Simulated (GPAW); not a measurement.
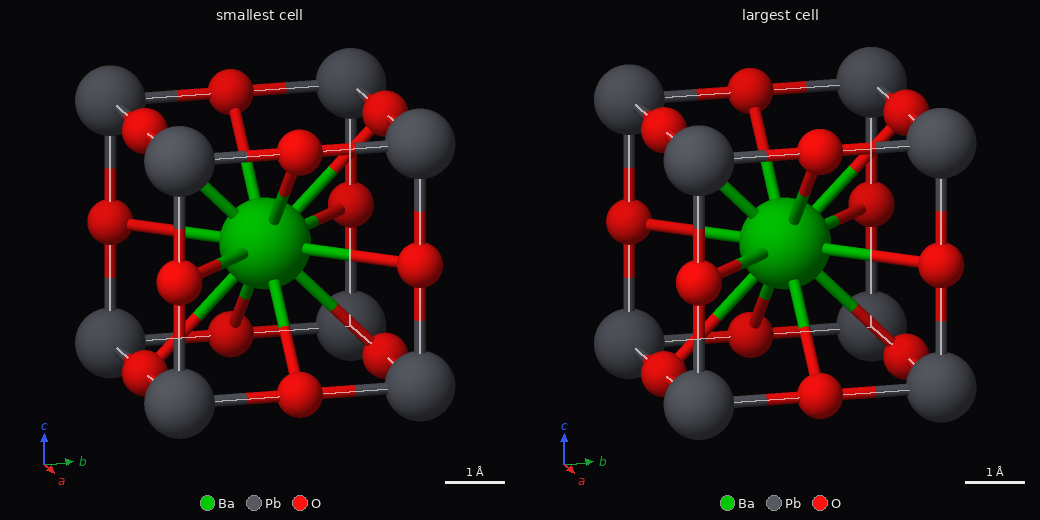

BaPbO₃, cubic perovskite, space group Pm-3m (No. 221), relaxed (cell and atoms, zero pressure) with five choices of dispersion term on top of PBEsol; the smallest and the largest of the relaxed conventional cells are drawn to one scale (sticks follow a distance rule). The start was a structure listed in the Materials Project. It needn't be the stable form of this composition.

Alike in all runs: GPAW 26.7.0; functional PBEsol; potentials PAW data sets generated in the run's folder for this functional; cutoff 800 eV; k mesh 6 × 6 × 6 on the run's cell of 5 atoms; occupations fermi-dirac, width 0.05 eV; no spin polarisation; no spin-orbit coupling. All runs are metallic.

| level | volume (Å³/atom) | a (Å) |
| --- | --- | --- |
| D3 | 15.49 | 4.262 |
| D3(BJ)-ATM | 15.35 | 4.249 |
| D4 | 15.48 | 4.261 |
| none | ? | ? |
| D3(BJ) | 15.31 | 4.246 |

Fill in the row of none.

Answer. Volume 15.65 Å³/atom; a 4.277 Å. That is the largest volume of all.

Order the levels by the relaxed volume, smallest first.

Answer. D3(BJ) (15.31 Å³/atom), D3(BJ)-ATM (15.35 Å³/atom), D4 (15.48 Å³/atom), D3 (15.49 Å³/atom), none (15.65 Å³/atom). Rows within a few tenths of a per cent can't be told apart.

Caveat: semilocal functionals underestimate gaps, so a compound with a small gap can come out metallic; later steps reuse the first step's grids; pairwise dispersion terms can overbind metals strongly; spin-orbit coupling is left out, which matters for Pb, in volumes and forces too.

Time and hardware: 5 timed runs behind this (inputs of 5 atoms) needed 5.6 to 6.8 min of wall time each (median 5.8 min), on one thread of Arm Neoverse N1. Among them: PBEsol cell relaxation, 5.6 min; PBEsol+D3 cell relaxation, 5.7 min; PBEsol+D4 cell relaxation, 5.8 min; PBEsol+D3(BJ) cell relaxation, 6.7 min. The times give a sense of scale, and aren't a controlled comparison. The hosts were shared with other jobs.
